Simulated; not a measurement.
## Single-point calculation, with input and output: Al$_{36}$H (part 2 of 2)

Continued. System: Al$_{36}$H (slab, 37 atoms in the cell). Method: DFT PBE+D3(BJ), scalar-relativistic, plane waves, PAW, PAW set soft_1, no spin polarisation; cutoff 420 eV, 6×6×1 k-mesh, Gaussian smearing of 0.1 eV. The structure derives from a Materials Project entry.

Output, continued
```
--- Forces (eV/Å), atoms counted from 1 ---
  atom   1  Al    -0.01713429     0.02290227    -0.10996026
  atom   2  Al     0.01126681    -0.02628987    -0.10996026
  atom   3  Al     0.01922798     0.01110128    -0.10609827
  atom   4  Al    -0.01267753    -0.00731937    -0.11055684
  atom   5  Al     0.01234418     0.00712692     0.11942856
  atom   6  Al     0.03112341     0.01796911     0.09328056
  atom   7  Al    -0.01127054    -0.03129223     0.12417991
  atom   8  Al    -0.03273514     0.00588554     0.12417991
  atom   9  Al    -0.00233305    -0.00134699    -0.02662521
  atom  10  Al    -0.02408968    -0.01390819    -0.02700366
  atom  11  Al     0.00037780     0.02519587    -0.02053834
  atom  12  Al     0.02200916    -0.01227075    -0.02053834
  atom  13  Al    -0.00366390    -0.00211535    -0.00356552
  atom  14  Al     0.02497815     0.01442114     0.04551167
  atom  15  Al     0.00345729    -0.02579243     0.00861465
  atom  16  Al    -0.02060825     0.01589032     0.00861465
  atom  17  Al    -0.01879572     0.02403373     0.01566535
  atom  18  Al     0.01141597    -0.02829443     0.01566535
  atom  19  Al     0.01669068     0.00963637    -0.02110539
  atom  20  Al    -0.00901328    -0.00520382     0.00390674
  atom  21  Al    -0.00799312    -0.00461483     0.00746721
  atom  22  Al     0.01945898     0.01123465    -0.00642401
  atom  23  Al    -0.00219518    -0.02288152     0.03642430
  atom  24  Al    -0.02091356     0.00953968     0.03642430
  atom  25  Al     0.00975080     0.00562962     0.01019384
  atom  26  Al    -0.00470052    -0.00271385    -0.05918622
  atom  27  Al     0.00936646    -0.00424943    -0.00805105
  atom  28  Al     0.00100311     0.01023631    -0.00805105
  atom  29  Al     0.00224177     0.00129429    -0.03741008
  atom  30  Al     0.00559432     0.00322989     0.04815817
  atom  31  Al    -0.02381482     0.02099214    -0.02289610
  atom  32  Al     0.00627232    -0.03112031    -0.02289610
  atom  33  Al    -0.07045323     0.09012488     0.50011271
  atom  34  Al     0.04282382    -0.10607673     0.50011271
  atom  35  Al    -0.00264941    -0.00152964     0.07270085
  atom  36  Al     0.03120277     0.01801493     0.04829260
  atom  37  H      0.00443555     0.00256087    -1.09806458
  max |Σ_I F_I| component: 2.76e-6 eV/Å
--- Band table (eV; the first three rows and the last of 13) ---
  k-point 0: bands = ["-8.5427", "-8.2790", "-7.8935", "-7.3412", "-6.6627", "-5.8494", "-4.8736", "-3.7834", "-2.5112", "-2.5099", "-2.5057", "-2.5029", "-2.4374", "-2.4332", "-2.4322", "-2.2528", "-2.2504", "-2.2485", "-2.1935", "-2.1912", "-2.1906", "-1.8784", "-1.8760", "-1.8733", "-1.8526", "-1.8504", "-1.8477", "-1.4286", "-1.4254", "-1.4244", "-1.3498", "-1.2677", "-1.2666", "-1.2641", "-0.9389", "-0.9375", "-0.9347", "-0.3244", "-0.3213", "-0.3194", "0.0998", "0.1022", "0.1042", "0.1427", "0.2563", "0.2580", "0.2623", "0.8241", "0.8278", "0.8292", "1.4484", "1.4725", "1.4783", "1.5488", "2.1574", "2.2045", "2.2119", "2.2689", "2.2911", "2.2931", "2.5262", "3.3678", "3.3993", "3.4062", "3.4897", "3.6279", "3.6290", "3.7016", "4.3952", "4.3985", "4.4208", "4.6055", "4.6089", "4.6211", "4.9542", "5.9139", "5.9168", "5.9250", "6.0671", "6.0672", "6.0686", "6.2473", "7.1142", "7.2391", "7.2412", "7.2667", "7.5314", "7.5352", "7.5367", "8.0602", "8.4633", "8.5910"]
  k-point 1: bands = ["-8.3701", "-8.1066", "-7.7215", "-7.1699", "-6.4921", "-5.6796", "-4.7048", "-4.2936", "-4.0364", "-3.6626", "-3.6155", "-3.2956", "-3.2952", "-3.1263", "-3.0407", "-3.0402", "-2.6716", "-2.6710", "-2.4765", "-2.3352", "-2.1433", "-2.1427", "-1.6983", "-1.5293", "-1.5271", "-1.3289", "-1.3288", "-1.1889", "-1.1159", "-1.1158", "-0.8107", "-0.7865", "-0.7855", "-0.7420", "-0.7404", "-0.3777", "-0.2457", "-0.0198", "-0.0189", "0.2975", "0.3271", "0.3284", "0.3847", "0.5076", "0.5460", "0.5471", "0.8528", "1.0428", "1.0481", "1.2870", "1.6345", "1.7007", "1.7276", "2.0073", "2.2786", "2.3080", "2.3558", "2.4835", "2.7425", "2.7475", "2.8441", "3.2527", "3.2870", "3.2920", "3.5879", "3.7376", "3.7958", "4.3046", "4.3187", "4.5416", "4.5495", "5.0470", "5.1466", "5.1902", "5.5457", "5.5733", "5.5829", "5.7512", "6.2888", "6.3008", "6.3814", "6.4574", "6.4664", "6.5656", "7.0288", "7.0296", "7.1027", "7.1061", "7.1836", "7.2706", "7.2914", "7.3445"]
  k-point 2: bands = ["-7.8536", "-7.5908", "-7.2071", "-6.6571", "-5.9817", "-5.8073", "-5.5475", "-5.1718", "-5.1690", "-4.6261", "-4.1999", "-3.9615", "-3.7929", "-3.7926", "-3.5367", "-3.5362", "-3.1650", "-3.1645", "-3.1628", "-3.1138", "-2.6307", "-2.6301", "-2.2080", "-1.9862", "-1.9845", "-1.8340", "-1.2135", "-1.2114", "-1.1460", "-0.7067", "-0.3359", "-0.3326", "0.0790", "0.1047", "0.1053", "0.2288", "0.2313", "0.7751", "0.8680", "0.8684", "0.9787", "0.9851", "1.1788", "1.3264", "1.3272", "1.7443", "1.7592", "1.9803", "2.1084", "2.3487", "2.3957", "2.4120", "2.5505", "2.7156", "2.7903", "2.8355", "3.1642", "3.2039", "3.2599", "3.3279", "3.6024", "3.6077", "3.9341", "3.9495", "4.0019", "4.0113", "4.0885", "4.1031", "4.3859", "4.5284", "4.5358", "4.7881", "4.9259", "4.9320", "5.1457", "5.1560", "5.2852", "5.2890", "5.4698", "5.5787", "5.9054", "5.9066", "6.0077", "6.4191", "6.4324", "6.5142", "6.5212", "6.6319", "6.7435", "6.8723", "6.8782", "7.1128"]
  k-point 12: bands = ["-6.9996", "-6.9947", "-6.7380", "-6.7333", "-6.3567", "-6.3514", "-5.8086", "-5.8052", "-5.1372", "-5.1339", "-4.3319", "-4.3284", "-3.9592", "-3.9591", "-3.7028", "-3.7021", "-3.3652", "-3.3627", "-3.3297", "-3.3295", "-2.7947", "-2.7942", "-2.2850", "-2.2843", "-2.1455", "-2.1446", "-1.3654", "-1.3632", "-1.0153", "-1.0072", "-0.4439", "-0.4407", "0.0791", "0.1054", "0.5355", "0.5443", "1.3370", "1.3508", "1.4933", "1.5948", "1.9397", "1.9399", "2.1576", "2.1587", "2.2624", "2.2634", "2.2968", "2.3842", "2.4499", "2.4795", "2.4907", "2.6168", "2.6432", "2.6752", "2.7015", "3.0322", "3.1897", "3.1907", "3.2747", "3.4160", "3.4614", "3.4768", "3.4884", "4.1696", "4.1783", "4.3972", "4.5242", "4.5295", "4.5295", "4.7308", "4.7322", "4.9021", "4.9085", "5.0195", "5.0470", "5.2134", "5.2683", "5.3217", "5.3369", "5.7140", "5.7358", "5.7442", "5.8010", "5.9974", "6.0002", "6.2682", "6.2911", "6.5700", "6.6491", "6.6620", "6.6629", "6.6642"]
```

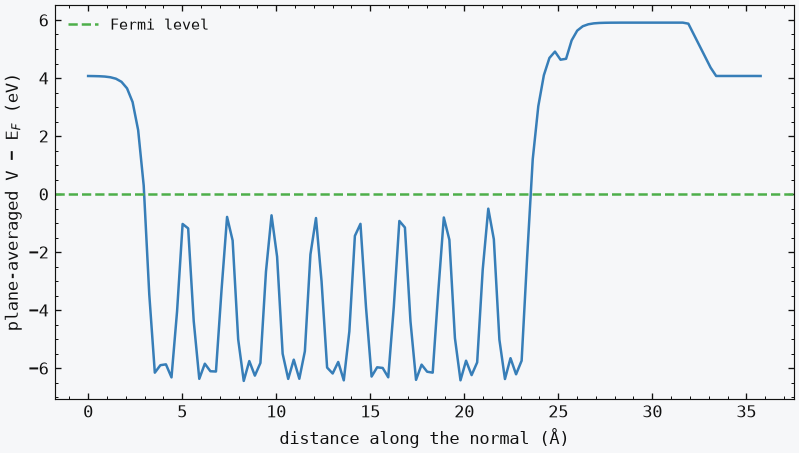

Figure 1. Plane average of the electrostatic potential energy of an electron across the cell, from the Fermi level. The vacuum level lies 5.91 eV above the Fermi level on the upper side and 4.07 eV on the lower.

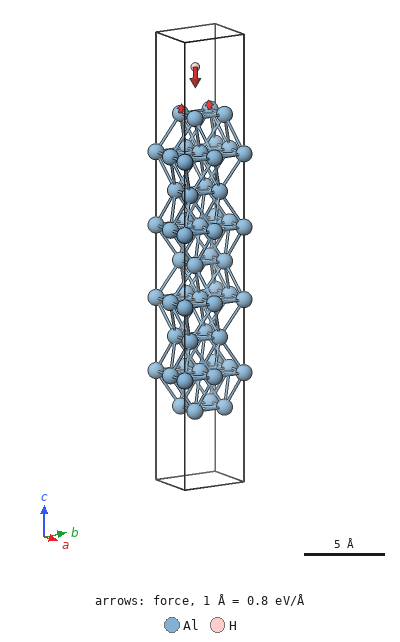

Figure 2. Forces on the atoms as red arrows (ball-and-stick view of the cell of the calculation, with the vacuum cut short, seen slightly off an axis); the smallest are left out. The largest act on H37 (1.10 eV/Å); Al33, Al34 (0.51 eV/Å). Atoms are counted from 1 in the order of the input and aren't labelled in the picture. The geometry is not a stationary point of this energy.

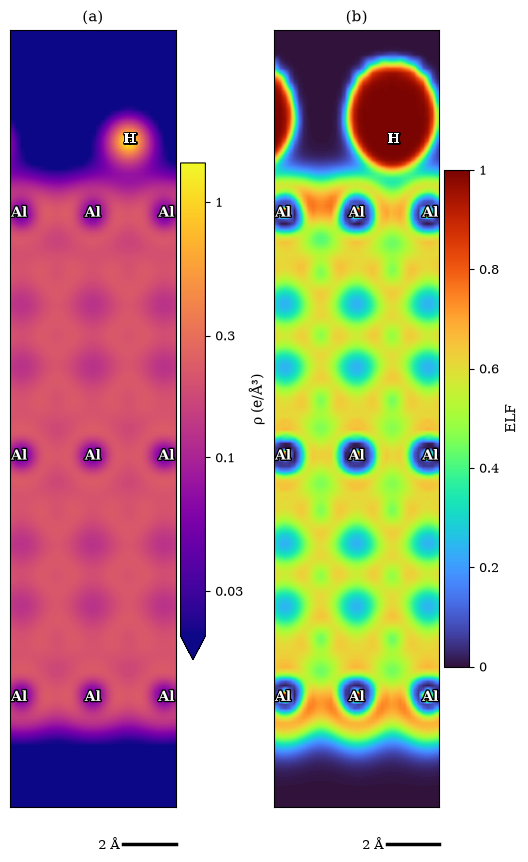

Figure 3. (a) valence charge density (pseudo); (b) ELF on the (100) plane of the calculation cell, a cut from vacuum to vacuum. Atoms in the plane: Al and H. Al–Al (2.81 Å): ρ is about 0.22 e/Å³ halfway; the ELF is about 0.70 at the midpoint; no localised pair between them. The density dies away to nearly zero in the vacuum. The plotted fields are those of the smooth pseudo-waves, so they aren't physical inside the PAW spheres.

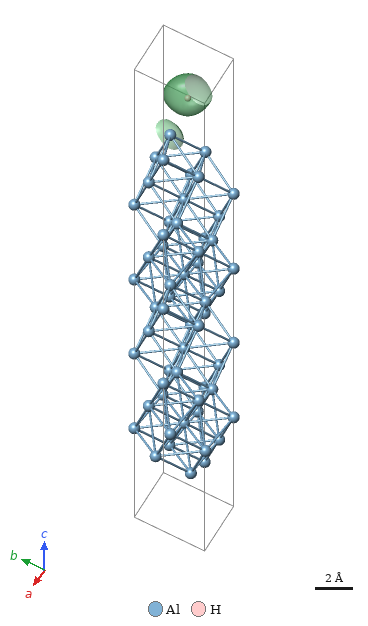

Figure 4. Isosurface of the ELF at 0.85 (green), seen at an oblique angle. Core shells and regions of very low density are left out. Sticks mark near contacts. The ELF exceeds this value in one region around a hydrogen nucleus, counted in one cell of 37 atoms. Counts are for one cell; the picture repeats the cell along the surface.  Values along some short contacts: Al–Al (2.81 Å): the ELF peaks at about 0.65 between the atoms.

Cost: the PBE+D3(BJ) single point behind this (37 atoms in its input) needed 73 s of wall time on 2 threads of Intel Xeon Platinum 8259CL (Skylake/Cascade Lake), with a peak memory of 1.8 GiB. Command: `dft run input.yaml --threads 2 --pin off --max-ram 6144MiB --backend cpu --events-out ev --progress --plain --runs-dir out`. The host was shared, so the time is rough. The program was a development build.
